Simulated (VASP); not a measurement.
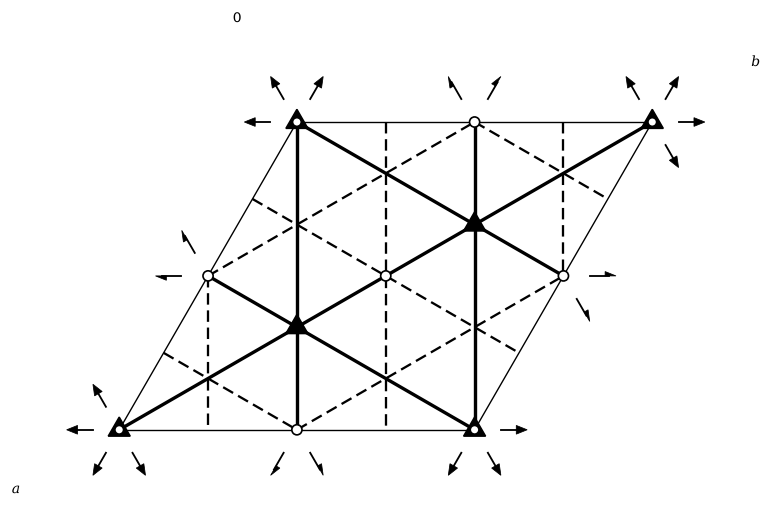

Symmetry elements of a space group, projected down c, computed from the operations of a computed or model structure of composition Te2Mo.

Symbols follow the International Tables: origin at the upper left, the third axis towards the viewer; heavy, dashed, dotted, dash-dotted and dash-dot-dot lines are mirror, in-plane glide, out-of-plane glide, diagonal (n; with arrows d) and double (e) glide planes seen edge on; arrows at the rim are 2 (full head) and 2₁ (half head) axes in the plane; the corner sign is a plane parallel to the page; fractions are heights. Handed screw axes carry their printed symbol instead of tails.

> Which space group is it?

P-3m1 (No. 164); primitive trigonal (hexagonal lattice), point group -3m, 12 general positions a cell.

> List the elements shown.

−3 axes along c at (0, 0); 3 axes along c at (1/3, 2/3), (2/3, 1/3); inversion centres at (0, 0), (0, 1/2), (1/2, 0), (1/2, 1/2); mirror planes holding c and [1 2 0] or [2 1 0] or [−1 1 0]; in-plane glide planes holding c and [1 2 0] or [2 1 0] or [−1 1 0]; 2 axes along [1 1 0] at height 0; 2 axes along a at height 0; 2 axes along b at height 0; 2₁ axes along [1 1 0] at height 0; 2₁ axes along a at height 0; 2₁ axes along b at height 0. Heights repeat every half period; positions are (a, b) fractions, modulo 1.

Cost: the PBE single point behind this (12 atoms in its input) needed 8.3 min (wall time) on one MPI rank of Intel Xeon 6975P-C (Granite Rapids). Launch command: `mpirun -np 1 vasp_std > vasp.out`. The host was shared with other jobs, which can slow a run.
